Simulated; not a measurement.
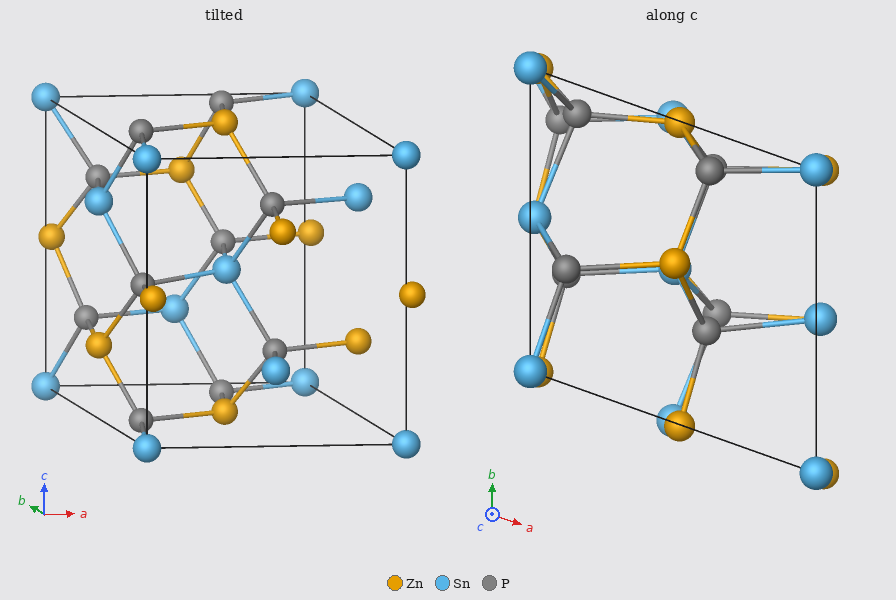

View slightly off an axis and along the c axis, drawn as a ball-and-stick model. One unit cell is framed, with atoms on its boundary repeated.

Connected in the drawing: P–Sn up to 3.16 Å, P–Zn up to 2.90 Å (cut-off distances).

The composition is ZnSnP2.

Question: Give the coordination environment of P.

Answer: Two Zn and two Sn in a distorted tetrahedral arrangement.

Question: What kind of network do the bonds form?

Answer: The bonds build a three-dimensional framework.

Question: Identify the parent structure behind the distortion.

Answer: It is a distorted form of a body-centred tetragonal structure, space group I-42d (No. 122) within 0.60 Å: chalcopyrite.

Origin of the cell: a structure listed in the Materials Project. The cell is a frame of a molecular-dynamics run on it. It went into a calculation with the program.

At this level of theory the cell isn't at rest (force components up to 1.4 eV/Å), so its distances can differ from those at equilibrium, the more so the softer the solid.
